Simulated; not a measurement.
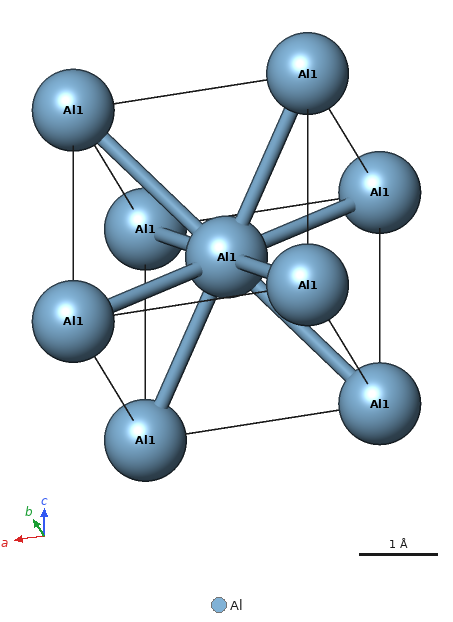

The input geometry of run 1 (ball-and-stick view of the cell 2 times as large as that of the calculation, set on its symmetry axes, seen at an oblique angle; atoms are numbered from 1 in the order of the input). Near neighbours in the crystal (not all of them lie inside the picture): Al has 8 Al at 2.73 Å.

**Al: a changed input and its effect**

System: Al (1 atom in the cell).
Method of run 1: DFT r2SCAN, scalar-relativistic, plane waves, PAW, no spin polarisation.

The structure derives from a Materials Project entry. Text and figures count atoms from 1; the logs count them from 0 in places.

### Input file, run 1
```yaml
crystal:
  lattice:
    - [-1.5782627414, 1.5782627414, 1.5782627414]
    - [1.5782627414, -1.5782627414, 1.5782627414]
    - [1.5782627414, 1.5782627414, -1.5782627414]
  atoms:
    - { symbol: Al, position: [0.0, 0.0, 0.0] }
basis:
  ecutwfc: 500
kpoints:
  mp_grid: { grid: [18, 18, 18] }
hamiltonian:
  xc: r2scan
scf:
  occupations: { method: gaussian, width: 0.1 }
output:
  forces: true
  stress: true
  eigenvalues: true
```

Launched with:
```bash
dft run input.yaml --threads 1 --pin off --max-ram 2560MiB --backend cpu --events-out ev --progress --plain --runs-dir out
```

Hardware: 1 thread of Intel Xeon (Sapphire Rapids), 192 GiB of memory available, shared host.

### Output, shortened to warnings, some set-up lines, iterations and results (run 1)
```
Basis set: ecut = 500 eV, 381 PW (Γ), exchange–correlation on 80×80×80 points (64 copies of the dense FFT grid, shifted against one another)
Symmetry: 48 space group operations
k-points: 195 of 5832
Initial density: superposition of atomic densities (neutral atoms: chi_scale 0, normalization atom), corrected by the library's trained network
[...]
SCF iter   1: F=—  HF=-540.289101 eV  |F-HF|=—  |Δ(HF+E_count)|=         —  Δρ=3.97e-3  dr2=2.72e-3  dr2_τ=4.84e-3  ethr=1.77e-3  ⟨swp⟩=4.6  Hψ=10332  notcnv=0
SCF iter   2: F=—  HF=-540.295532 eV  |F-HF|=—  |Δ(HF+E_count)|=   6.43e-3  Δρ=2.78e-3  dr2=1.31e-3  dr2_τ=2.81e-6  ethr=9.06e-5  ⟨swp⟩=2.9  Hψ=3658  notcnv=0  defer=79
SCF iter   3: F=—  HF=-540.295308 eV  |F-HF|=—  |Δ(HF+E_count)|=   2.24e-4  Δρ=1.60e-3  dr2=4.15e-4  dr2_τ=6.33e-7  ethr=4.35e-5  ⟨swp⟩=1.0  Hψ=1092  notcnv=0  defer=79
SCF iter   4: F=—  HF=-540.295248 eV  |F-HF|=—  |Δ(HF+E_count)|=   5.98e-5  Δρ=5.90e-4  dr2=5.50e-5  dr2_τ=4.79e-8  ethr=1.38e-5  ⟨swp⟩=1.0  Hψ=1092  notcnv=0  defer=79
SCF iter   5: F=—  HF=-540.295241 eV  |F-HF|=—  |Δ(HF+E_count)|=   7.09e-6  Δρ=1.27e-4  dr2=2.49e-6  dr2_τ=1.85e-9  ethr=1.83e-6  ⟨swp⟩=1.0  Hψ=1092  notcnv=0  defer=79
SCF iter   6: F=-540.295241 eV  HF=-540.295241 eV  |F-HF|=3.56e-9  |Δ(HF+E_count)|=   2.43e-7  Δρ=1.50e-5  dr2=3.43e-8  dr2_τ=2.70e-11  ethr=3.33e-9  ⟨swp⟩=4.8  Hψ=4974  …
SCF 1 converged in 6 iterations: F = -540.295241 eV  dr2 = 3.43e-8
SCF converged after 6 iterations
Free energy (F): -540.295241 eV
Harris-Foulkes:  -540.295241 eV  (|F-HF|=3.56e-9)
Internal energy: -540.292989 eV  (E = F + TS)
E sigma→0 (E₀):  -540.294115 eV
Entropy (-TS):   -0.002252 eV (-2.252 meV/atom)
Fermi energy:    8.533762 eV
--- Per-component energies (eV) ---
  E_band       = 10.965706
  E_kinetic    = 23.651986
  E_local      = 11.071023  (includes V_loc(G=0)·N_el)
  E_nonlocal   = 9.787299
  E_hartree    = 0.092886
  E_xc         = -36.991468
  E_vxc        = -31.534957  (∫ρ·V_xc dr)
  E_paw        = -473.136981  (= ΣΔE_a)
  E_vpaw       = -3.440163  (= ΣTr[D̂ρ^β])
  E_aug_tail   = -0.000001  (compensation charges beyond the density's cutoff)
  E_vtau       = 1.244724  (kinetic-family band-sum trace: ∫τ·v_τ [+ j·A + Jᵃ·Aᵃ] dr)
  E_ewald      = -74.707625
  E_core_change = -0.060108  (= ΣΔE_core)
  E_smearing   = -0.002252  (= −TS)
  E_closure    = 0.000000  (closes the sum)
  Σ components = -540.295241   (vs F -540.295241, Δ=0.00e0)
--- Forces (eV/Å), atoms counted from 1 ---
  atom   1  Al     0.00000000    -0.00000000     0.00000000
  max |Σ_I F_I| component: 7.38e-34 eV/Å
--- Stress (GPa, compression-positive) ---
        2.631060       0.000000      -0.000000
       -0.000000       2.631060       0.000000
        0.000000       0.000000       2.631060
  P = ⅓ Tr σ = 2.6311 GPa (26.311 kbar)
```

For run 2 the input was changed thus:
```diff
-    - [-1.5782627414, 1.5782627414, 1.5782627414]
-    - [1.5782627414, -1.5782627414, 1.5782627414]
-    - [1.5782627414, 1.5782627414, -1.5782627414]
+    - [-1.5278578505, 1.5278578505, 1.5278578505]
+    - [1.5278578505, -1.5278578505, 1.5278578505]
+    - [1.5278578505, 1.5278578505, -1.5278578505]
```

Predict how the results change.

With the same functional and potentials, run 2 lies 70.7 meV per atom higher. The pressure goes from 2.63 to 13.81 GPa. The volume per atom goes from 15.73 to 14.27 Å³. The number of SCF iterations is the same. The plane waves at Γ go from 381 to 369.

### Output, shortened to warnings, some set-up lines, iterations and results (run 2)
```
Basis set: ecut = 500 eV, 369 PW (Γ), exchange–correlation on 80×80×80 points (64 copies of the dense FFT grid, shifted against one another)
Symmetry: 48 space group operations
k-points: 195 of 5832
Initial density: superposition of atomic densities (neutral atoms: chi_scale 0, normalization atom), corrected by the library's trained network
[...]
SCF iter   1: F=—  HF=-540.219437 eV  |F-HF|=—  |Δ(HF+E_count)|=         —  Δρ=3.48e-3  dr2=1.76e-3  dr2_τ=7.19e-3  ethr=1.77e-3  ⟨swp⟩=4.7  Hψ=10309  notcnv=0
SCF iter   2: F=—  HF=-540.224798 eV  |F-HF|=—  |Δ(HF+E_count)|=   5.36e-3  Δρ=2.62e-3  dr2=9.73e-4  dr2_τ=3.10e-6  ethr=5.85e-5  ⟨swp⟩=2.0  Hψ=3804  notcnv=0  defer=90
SCF iter   3: F=—  HF=-540.224581 eV  |F-HF|=—  |Δ(HF+E_count)|=   2.17e-4  Δρ=1.46e-3  dr2=2.83e-4  dr2_τ=7.93e-7  ethr=3.24e-5  ⟨swp⟩=1.0  Hψ=1097  notcnv=0  defer=90
SCF iter   4: F=—  HF=-540.224542 eV  |F-HF|=—  |Δ(HF+E_count)|=   3.92e-5  Δρ=5.67e-4  dr2=4.18e-5  dr2_τ=6.62e-8  ethr=9.44e-6  ⟨swp⟩=1.0  Hψ=1092  notcnv=0  defer=90
SCF iter   5: F=—  HF=-540.224537 eV  |F-HF|=—  |Δ(HF+E_count)|=   5.26e-6  Δρ=1.18e-4  dr2=1.79e-6  dr2_τ=2.29e-9  ethr=1.39e-6  ⟨swp⟩=1.0  Hψ=1092  notcnv=0  defer=90
SCF iter   6: F=-540.224537 eV  HF=-540.224537 eV  |F-HF|=2.47e-9  |Δ(HF+E_count)|=   1.90e-7  Δρ=1.26e-5  dr2=2.00e-8  dr2_τ=2.16e-11  ethr=3.33e-9  ⟨swp⟩=5.0  Hψ=5551  …
SCF 1 converged in 6 iterations: F = -540.224537 eV  dr2 = 2.00e-8
SCF converged after 6 iterations
Free energy (F): -540.224537 eV
Harris-Foulkes:  -540.224537 eV  (|F-HF|=2.47e-9)
Internal energy: -540.222703 eV  (E = F + TS)
E sigma→0 (E₀):  -540.223620 eV
Entropy (-TS):   -0.001833 eV (-1.833 meV/atom)
Fermi energy:    9.650368 eV
--- Per-component energies (eV) ---
  E_band       = 13.354410
  E_kinetic    = 25.318084
  E_local      = 12.546098  (includes V_loc(G=0)·N_el)
  E_nonlocal   = 10.054915
  E_hartree    = 0.135916
  E_xc         = -37.712154
  E_vxc        = -32.471196  (∫ρ·V_xc dr)
  E_paw        = -473.333182  (= ΣΔE_a)
  E_vpaw       = -3.621304  (= ΣTr[D̂ρ^β])
  E_aug_tail   = -0.000001  (compensation charges beyond the density's cutoff)
  E_vtau       = 1.255947  (kinetic-family band-sum trace: ∫τ·v_τ [+ j·A + Jᵃ·Aᵃ] dr)
  E_ewald      = -77.172271
  E_core_change = -0.060108  (= ΣΔE_core)
  E_smearing   = -0.001833  (= −TS)
  E_closure    = 0.000000  (closes the sum)
  Σ components = -540.224537   (vs F -540.224537, Δ=0.00e0)
--- Forces (eV/Å), atoms counted from 1 ---
  atom   1  Al    -0.00000000    -0.00000000     0.00000000
  max |Σ_I F_I| component: 7.54e-34 eV/Å
--- Stress (GPa, compression-positive) ---
       13.814571      -0.000000      -0.000000
        0.000000      13.814571      -0.000000
       -0.000000      -0.000000      13.814571
  P = ⅓ Tr σ = 13.8146 GPa (138.146 kbar)
```

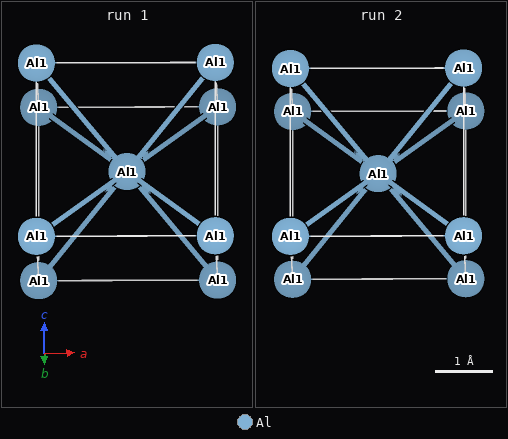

The two input geometries at one scale (ball-and-stick view of the cell 2 times as large as that of the calculation, set on its symmetry axes, seen at an oblique angle). The atoms keep their places relative to the cell (all moves are under 0.005 Å). The volume changes by −9.3 %, with a = b = c 3.157 → 3.056 Å (−3.2 %). Among the contacts that change: Al1–Al1 2.734 → 2.646 Å.

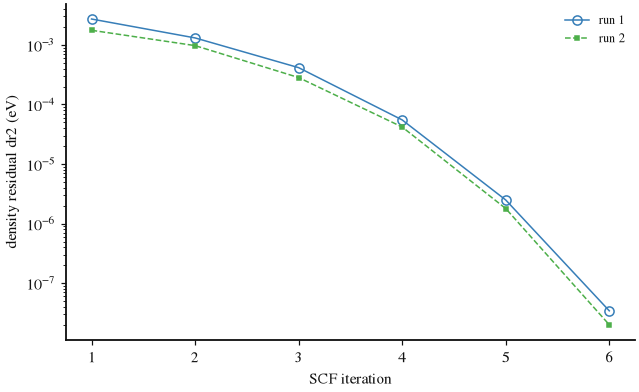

Convergence of the two runs: density residual dr2 against the SCF iteration. Run 1 takes 6 iterations in all, and run 2 takes 6.

### The two runs side by side

| quantity | run 1 | run 2 |
| --- | --- | --- |
| outcome | converged | converged |
| free energy per atom (eV) | −540.2952 | −540.2245 |
| energy per atom, smearing taken to zero (eV) | −540.2941 | −540.2236 |
| gap on the mesh (eV) | 0.00 | 0.00 |
| pressure (GPa) | 2.63 | 13.81 |
| volume per atom (Å³) | 15.73 | 14.27 |
| largest force (eV/Å) | 0.000 | 0.000 |
| SCF iterations | 6 | 6 |
| irreducible k-points | 195 | 195 |
| plane waves at Γ | 381 | 369 |
| wall time (shared host) | 1.9 s | 1.8 s |

For run 2: The cell is under a pressure of 13.8 GPa at this level, so it is not at its volume of zero pressure.
